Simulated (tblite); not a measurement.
**Single-point calculation of AgI**

System: AgI (2 atoms in the cell).
Method: with the settings of its input (tblite 0.8.0).

The structure derives from an entry of the Crystallography Open Database. Some settings of this run were made unusual or wrong on purpose. The geometry comes from this level: r2SCAN.

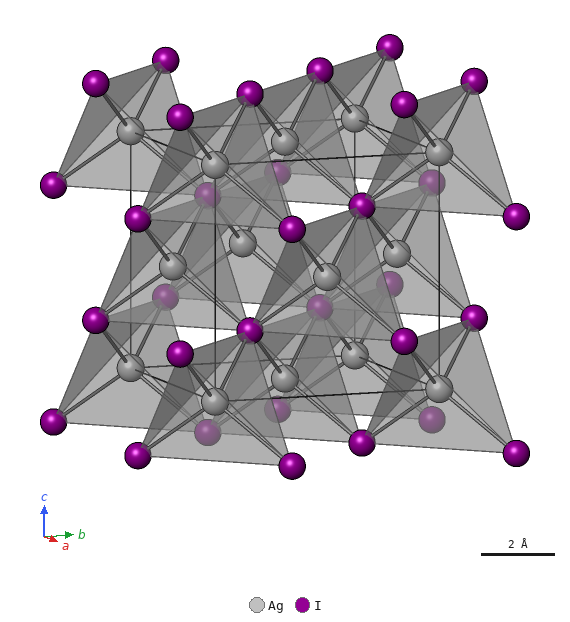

Figure 1. The structure as given in the input (polyhedral view of the cell 4 times as large as that of the calculation, set on its symmetry axes, seen slightly off an axis; polyhedra are completed across the faces of the cell). An atom can appear more than once, as a periodic image.

**The input**
```python
import json
from ase import Atoms
from ase.build import make_supercell
from ase.units import Bohr, GPa, Hartree
from tblite.interface import Calculator

atoms = Atoms(['Ag', 'I'],
              cell=[[0.0, 3.2886328, 3.2886328], [3.2886328, 0.0, 3.2886328], [3.2886328, 3.2886328, 0.0]],
              scaled_positions=[[0.0, 0.0, 0.0], [0.25, 0.25, 0.25]],
              pbc=True)
cluster = make_supercell(atoms, [[-1, 1, 1], [-1, -1, 1], [1, -1, 1]])
calc = Calculator('GFN1-xTB', cluster.numbers, cluster.positions / Bohr, lattice=cluster.cell[:] / Bohr, periodic=cluster.pbc)
calc.set('temperature', 0.02 / Hartree)
calc.set('max-iter', 150)
res = calc.singlepoint()
levels = res.get('orbital-energies') * Hartree
nv = round(res.get('orbital-occupations').sum() / 2)
cells = len(cluster) // len(atoms)
out = {'energy_per_cell': res.get('energy') * Hartree / cells, 'homo': levels[nv - 1], 'lumo': levels[nv],
       'stress': (-res.get('virial') * Hartree / cluster.get_volume() / GPa).tolist(), 'charges': res.get('charges')[:len(atoms)].tolist(), 'electrons': 2 * nv / cells}
json.dump(out, open('results.json', 'w'))
for key, value in out.items():
    print(key, value)
```

Run on 1 thread of Arm Neoverse V1, 24 GiB of memory available, shared host.

Run as:
```bash
python run.py
```

**What the program printed**
```
------------------------------------------------------------
  cycle        total energy    energy error   density error
------------------------------------------------------------
      1     -31.29167330287  -3.1254692E+01   8.6757614E-01
      2     -31.49646187634  -2.0478857E-01   5.1538008E-01
      3     -31.48986049338   6.6013830E-03   2.3731519E-01
      4     -31.53267019275  -4.2809699E-02   4.0602388E-03
      5     -31.53268203574  -1.1842992E-05   2.4807353E-03
      6     -31.53268753386  -5.4981145E-06   1.2973745E-04
      7     -31.53268756743  -3.3577777E-08   2.0783599E-06
------------------------------------------------------------

 total:                                   0.132 sec
energy_per_cell -214.51203344580165
homo -8.60633633209068
lumo -6.1219740362916735
stress [[3.486530272827622, 9.858903635100946e-08, -9.858903136114465e-08], [9.858903640666082e-08, 3.486530272827606, -9.858903932810771e-08], [-9.858903125808507e-08, -9.858903931730563e-08, 3.4865302728275953]]
charges [0.08272849552732264, -0.08272825388345598]
electrons 18.0
```

**Outcome**

| quantity | value |
| --- | --- |
| outcome | converged |
| space group (tolerance 0.01 Å) | F-43m (216) |
| electrons treated | 18 |
| total energy | −214.5120 eV |
| band gap | 2.48 eV |
| pressure | 3.49 GPa |
| wall time | 0.81 s |
| peak memory | 0.089 GiB |

Some settings of this run were drawn to be unusual or wrong. It converged; results that depend on the unusual settings are not reference values.
